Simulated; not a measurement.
## Run report: TiAl$_{2}$, single-point calculation (part 1 of 2)

System: TiAl$_{2}$ (slab, 24 atoms in the cell).
Method: DFT PBE, scalar-relativistic, plane waves, PAW, no spin polarisation.

The structure derives from an entry of the Crystallography Open Database. It belongs to a series of runs on one base structure; here: (0 2 1) slab cut from the bulk. Figures and captions count atoms from 1; the log counts them from 0 in places.

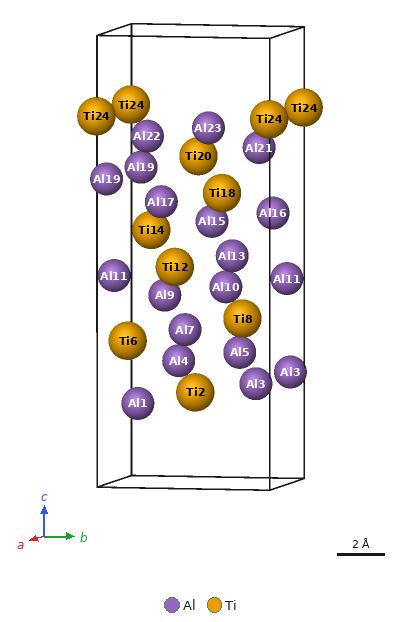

The input geometry (spheres-only view of the cell of the calculation, with the vacuum cut short, seen slightly off an axis; atoms are numbered from 1 in the order of the input). An atom can appear more than once, as a periodic image.

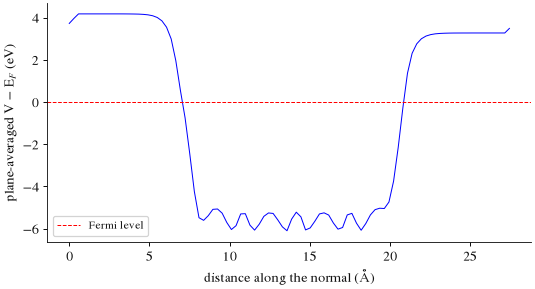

Plane average of the electrostatic potential energy of an electron across the cell, from the Fermi level. The vacuum level lies 3.27 eV above the Fermi level on the upper side and 4.17 eV on the lower.

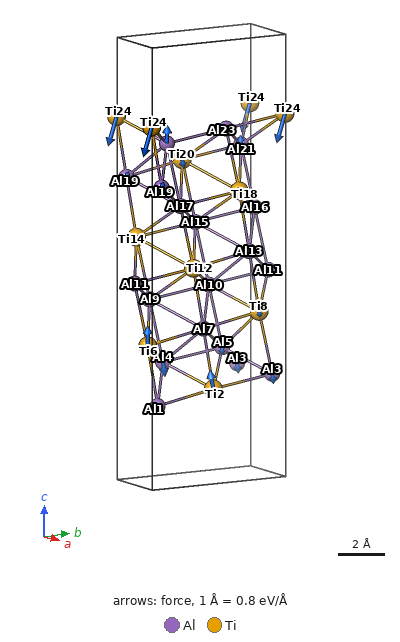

Forces on the atoms as blue arrows (ball-and-stick view of the cell of the calculation, with the vacuum cut short, seen slightly off an axis; atoms are numbered from 1 in the order of the input); the smallest are left out. The largest act on Ti24 (1.11 eV/Å); Ti6 (0.74 eV/Å); Ti2 (0.72 eV/Å); Al22 (0.69 eV/Å), among others. The geometry is not a stationary point of this energy.

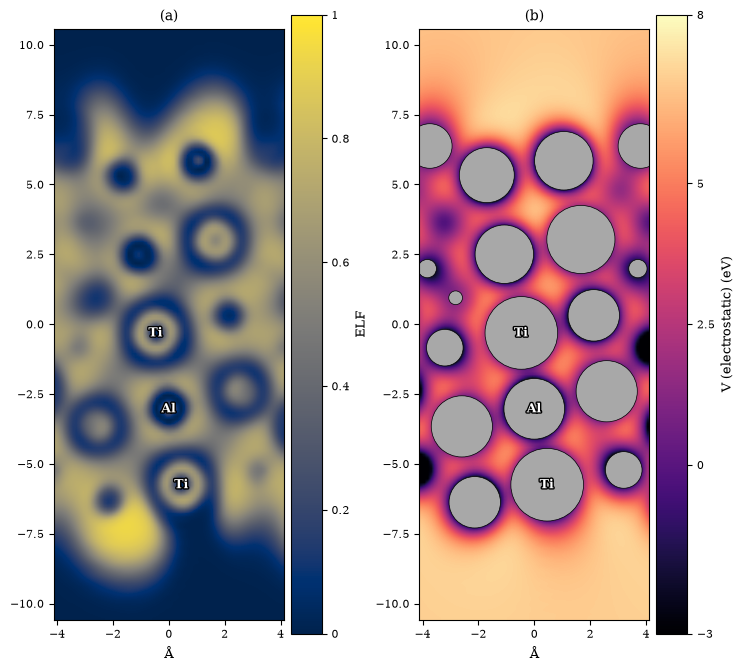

(a) ELF; (b) electrostatic potential (local pseudopotential plus Hartree) felt by an electron on the (100) plane of the calculation cell, a cut from vacuum to vacuum. Grey discs, where drawn, cover atomic cores. Ti–Al (2.76 Å): the ELF is about 0.40 at the midpoint, which marks nearly free electrons, as in a simple metal. The strong features right at Ti lie inside the PAW spheres (semicore, d or f shells) and say nothing about bonding. The fields are those of the smooth PAW valence density.

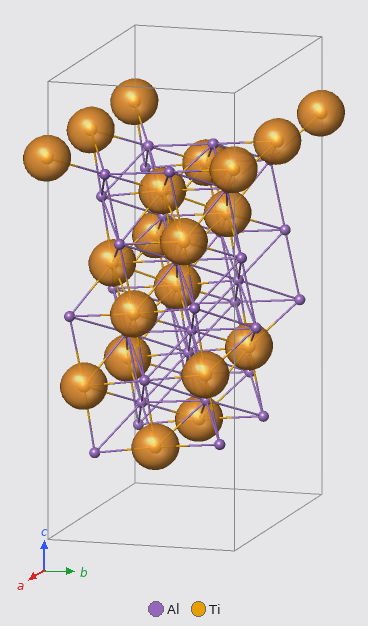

Isosurface of the valence electron density at 0.5 e/Å³ (orange), seen at an oblique angle. Sticks mark near contacts. At this value the density breaks into separate islands; it holds about 50 % of the electrons treated as valence (semicore included). It is pinched off along the Al–Al (2.72 Å), Ti–Al (2.73 Å), Ti–Ti (3.01 Å) and Al–Al (2.81 Å) contacts. On the grid the lowest density along these lines, outside the cores, is 0.24 e/Å³ (Al–Al, 2.72 Å), 0.23 e/Å³ (Ti–Al, 2.73 Å), 0.19 e/Å³ (Ti–Ti, 3.01 Å) and 0.23 e/Å³ (Al–Al, 2.81 Å).

The input and output of the run follow.

### Input file
```yaml
crystal:
  lattice:
    - [3.9332707229, 0.0, 0.0]
    - [-1.9666353615, 7.277668167, 0.0]
    - [0.0, 0.0, 27.7524253086]
  atoms:
    - { symbol: Al, position: [0.5758151707, 0.1516303415, 0.2702466511] }
    - { symbol: Ti, position: [0.7603352314, 0.5206704629, 0.2929036543] }
    - { symbol: Al, position: [0.955343355, 0.91068671, 0.3119316365] }
    - { symbol: Al, position: [0.1516303415, 0.303260683, 0.3305171137] }
    - { symbol: Al, position: [0.3479173279, 0.6958346559, 0.3491025909] }
    - { symbol: Ti, position: [0.5429254515, 0.085850903, 0.3681305732] }
    - { symbol: Al, position: [0.7274455122, 0.4548910244, 0.3907875764] }
    - { symbol: Ti, position: [0.9119655729, 0.8239311458, 0.4134445796] }
    - { symbol: Al, position: [0.1069736965, 0.213947393, 0.4324725618] }
    - { symbol: Al, position: [0.303260683, 0.6065213659, 0.451058039] }
    - { symbol: Al, position: [0.4995476694, 0.9990953388, 0.4696435162] }
    - { symbol: Ti, position: [0.694555793, 0.389111586, 0.4886714984] }
    - { symbol: Al, position: [0.8790758537, 0.7581517074, 0.5113285016] }
    - { symbol: Ti, position: [0.0635959144, 0.1271918288, 0.5339855048] }
    - { symbol: Al, position: [0.258604038, 0.5172080759, 0.553013487] }
    - { symbol: Al, position: [0.4548910244, 0.9097820489, 0.5715989642] }
    - { symbol: Al, position: [0.6511780109, 0.3023560218, 0.5901844414] }
    - { symbol: Ti, position: [0.8461861345, 0.6923722689, 0.6092124236] }
    - { symbol: Al, position: [0.0307061952, 0.0614123903, 0.6318694268] }
    - { symbol: Ti, position: [0.2152262559, 0.4304525117, 0.65452643] }
    - { symbol: Al, position: [0.4102343794, 0.8204687589, 0.6735544123] }
    - { symbol: Al, position: [0.6065213659, 0.2130427318, 0.6921398895] }
    - { symbol: Al, position: [0.8028083524, 0.6056167047, 0.7107253667] }
    - { symbol: Ti, position: [0.9978164759, 0.9956329519, 0.7297533489] }
basis:
  ecutwfc: 420
kpoints:
  mp_grid: { grid: [9, 5, 1] }
hamiltonian:
  xc: pbe
scf:
  occupations: { method: gaussian, width: 0.1 }
output:
  forces: true
  stress: true
  eigenvalues: true
  write_density: true
  write_potential: true
  elf: true
  volumetric_format: npy
efield:
  axis: 3
  dipole_correction: true
  ramp_width: 0.04
```

Run as:
```bash
dft run input.yaml --threads 2 --pin off --max-ram 5120MiB --backend cpu --events-out ev --progress --plain --runs-dir out
```

### Output
```
Warning: crystal.symmetry: narrowed to the stabiliser of the k-point mesh — unitary ops 2 → 1; excluded 1 operation that carries a point of the 9×5×1 mesh (shift [0, 0, 0]) off the mesh (the run samples exactly the mesh kpoints.mp_grid names, as under crystal.symmetry.detect: false, and its converged state has the mesh's symmetry, not the crystal's; ε∞, the Born charges and the force constants of a linear response (`dielectric:` by the response, `phonons.method: dfpt`) are averaged over those of the crystal's operations that the state keeps within a tolerance, where `mesh_tensors`, `unaveraged_element` or `gamma_mean_max_change_ev_ang2` stands beside them; a row that `dielectric.field_direction` solves alone is averaged likewise, with nothing beside; a Γ-centred mesh of equal divisions is mapped onto itself by every operation and keeps the whole group, as does a half-shifted one under kpoints.further_shifts: images)
Engine: dft, x86_64-unknown-linux-gnu
Pseudopotentials: kind: paw
Pseudopotential: Al, paw, valence charge 3, recommended cutoff 420 eV (normal), Al.paw
Pseudopotential: Ti, paw, valence charge 12, recommended cutoff 420 eV (normal), Ti.paw
Functional definition: PBE
  parameter kappa = 0.804
  parameter beta = 0.06672455060314922
  exchange = pbe_x(kappa = kappa, mu = beta*pi^2/3)
  correlation = pbe_c(beta = beta)
Crystal: 24 atoms, lattice volume = 794.414 Å³
Basis set: ecut = 420 eV, 15567 PW (Γ), exchange–correlation on 54×108×384 points (8 copies of the dense FFT grid, shifted against one another)
Bands: 96, of which v1, the nominal top of the filled ones, is band 72 counted from 1 (71 counted from 0)
Symmetry: 1 space group operations
k-points: 23 of 45 (time reversal used)
Non-local potential: Al, projectors of the file, l = 0: 2, l = 1: 2, l = 2: 1
Non-local potential: Ti, projectors of the file, l = 0: 3, l = 1: 2, l = 2: 3, l = 3: 1
PAW form: soft (Blöchl's): semilocal exchange-correlation on the pseudo side does not see the compensation charge
PAW one-centre angular grid: Al, 110 points (default); XC on 64 Gauss nodes
PAW one-centre angular grid: Ti, 590 points (default); XC on 64 Gauss nodes
Initial density: superposition of atomic densities (neutral atoms: chi_scale 0, normalization atom), corrected by the library's trained network
Initial wavefunctions: pseudopotential atomic-orbital guess
Functional: x = pbe(κ = 0.804, μ = 0.2195149727645171), c = pbe(β = 0.06672455060314922)
```

The PBE single point behind this (24 atoms in its input) took 51 s of wall time on 2 threads of AMD EPYC 9R45 (Zen 5), with a peak memory of 2.1 GiB. The host was shared with other jobs. The program was a development build.
